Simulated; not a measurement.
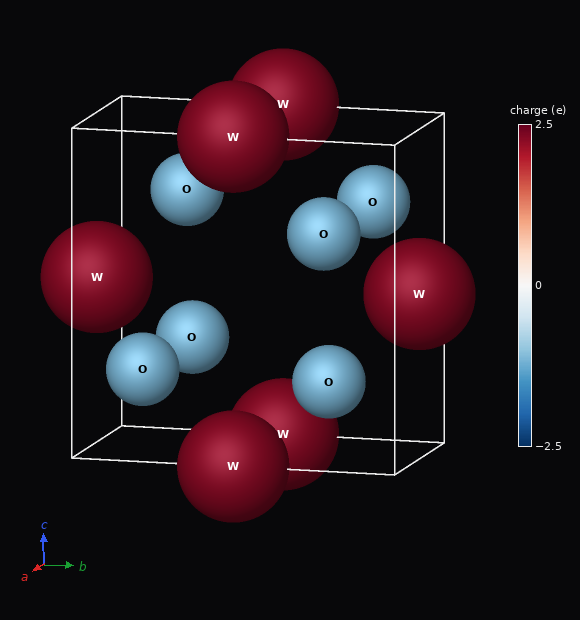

A spheres-only rendering, viewed slightly off an axis. The box is the cell (the run's own, in a reduced setting); atoms on or close to its faces, edges and corners are drawn wherever they repeat. The atoms of this WO2 cell are coloured by their Bader charge.

Method used: DFT PBE, scalar-relativistic, plane waves, PAW. It ran with 420 eV cutoff, k-points about 0.19 Å⁻¹ apart, Gaussian smearing of 0.1 eV, no spin polarisation.

Q: Interpret the colouring.

A: Most positive: W; most negative: O. Charges: about W +2.3 e; O -1.1 e.

Starting structure: a structure listed in the Materials Project. Earlier steps of the study may have refined or changed the cell and positions. The program was used for an electronic-structure calculation on it.

Cost: a run of the PBE single point behind this (6 atoms in its input) took 3.1 min on one thread of Intel Xeon Platinum 8488C (Sapphire Rapids), with a peak memory of 1.5 GiB. The host was shared with other jobs. The program was a development build.
